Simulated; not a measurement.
Read the following structure.

```
CELL_PARAMETERS angstrom
3.32730 0.00000 0.00000
0.00000 3.32730 0.00000
0.00000 0.00000 4.56846
ATOMIC_POSITIONS crystal
Zr 0.00000 0.00000 0.00000
N 0.00000 0.00000 0.50000
Zr 0.50000 0.50000 0.50000
N 0.50000 0.50000 0.00000
```

**Work out the structure from the coordinates.**

Formula: ZrN. Space group I4/mmm (No. 139), lattice body-centred tetragonal. With Z = 2, the cell contains 2 Zr, 2 N. About every Zr there are six N in an octahedral arrangement at 2.28 to 2.35 Å. The coordination shell of N holds six Zr in an octahedral arrangement at 2.28 to 2.35 Å. Not all metal-metal contacts are counted. The bonds build a three-dimensional framework.

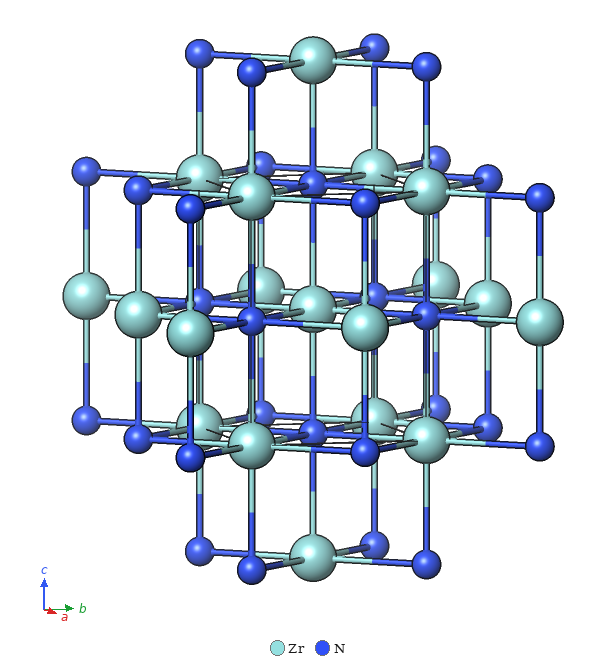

Ball-and-stick drawing of the structure, looking slightly off an axis. The conventional unit cell is outlined; an atom on or near a face, edge or corner is repeated at each equivalent position. Atoms outside the box are added where they are bonded to one inside.

The model was built from a structure as deposited in the Crystallography Open Database. The cell was then strained or its atoms displaced on purpose. The program was used for an electronic-structure calculation on it.

At this level of theory the cell isn't at rest (stretched, at -11 GPa), so its distances can differ from those at equilibrium, the more so the softer the solid.

Timing: the r2SCAN single point behind this (2 atoms in its input) took 10 s (wall time) on one thread (processor not recorded). The program was a development build.
